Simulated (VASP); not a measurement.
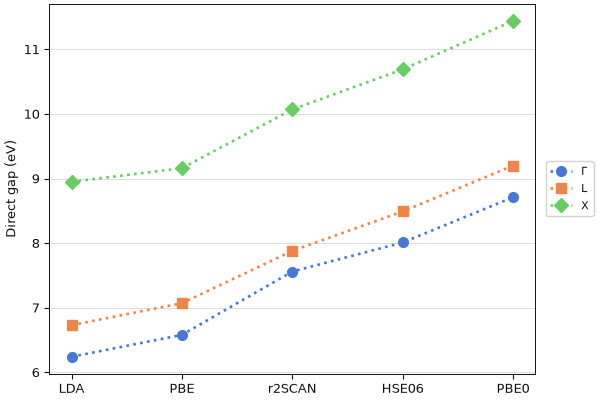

Direct gap at each named k point, by several methods on one cell of rocksalt LiCl, space group Fm-3m, 2 atoms in the primitive cell; cubic a = 5.061 Å. All runs are without spin-orbit coupling and carry no moments.

> Does HSE06 open these direct gaps by one amount over PBE?

The shifts are +1.43 eV at Γ, +1.42 eV at L and +1.53 eV at X: a spread of 0.11 eV on a mean of 1.46 eV, so one shift describes them well.

> How do the methods rank at Γ?

From low to high: LDA 6.24, PBE 6.58, r2SCAN 7.56, HSE06 8.01, PBE0 8.71 eV.

```csv
method,program,Γ (eV),L (eV),X (eV)
LDA,VASP,6.24,6.73,8.95
PBE,VASP,6.58,7.07,9.16
r2SCAN,VASP,7.56,7.88,10.07
HSE06,VASP,8.01,8.49,10.69
PBE0,VASP,8.71,9.20,11.44
```

Settings. LDA: VASP PAW LDA potentials, release 64 (Li_sv, Cl), 10×10×10 k mesh, 520 eV cutoff, Gaussian smearing of 0.03 eV (VASP 6.6.1). PBE: VASP PAW PBE potentials, release 64 (Li_sv, Cl), 10×10×10 k mesh, 520 eV cutoff, Gaussian smearing of 0.03 eV (VASP 6.6.1). r2SCAN: VASP PAW PBE potentials, release 64 (Li_sv, Cl), 10×10×10 k mesh, 520 eV cutoff, Gaussian smearing of 0.03 eV (VASP 6.6.1). HSE06: VASP PAW PBE potentials, release 64 (Li_sv, Cl), 6×6×6 k mesh, 520 eV cutoff, Gaussian smearing of 0.03 eV (VASP 6.6.1). PBE0: VASP PAW PBE potentials, release 64 (Li_sv, Cl), 6×6×6 k mesh, 520 eV cutoff, Gaussian smearing of 0.03 eV (VASP 6.6.1).

These are five of the 7 methods that were run on this cell. The cell was derived from a database entry in an earlier step, so it needn't be the measured one. LDA, GGA and most meta-GGA functionals understate gaps. r2SCAN, HSE06 and PBE0: the PAW data sets were made with another functional.

Wall-clock times with 2 atoms in the input: LDA band structure, 28 s on one MPI rank; PBE band structure, 29 s on one MPI rank; PBE0 band structure, 57 s on 4 MPI ranks; HSE06 band structure, 72 s on 4 MPI ranks; r2SCAN band structure, 1.9 min on one MPI rank. They ran on Intel Xeon 6975P-C (Granite Rapids) or Intel Xeon Platinum 8259CL (Skylake/Cascade Lake). Launch command of the longest: `mpirun -np 1 vasp_std > vasp.out`. The times give a sense of scale, and aren't a controlled comparison. The hosts were shared with other jobs, which can slow a run.
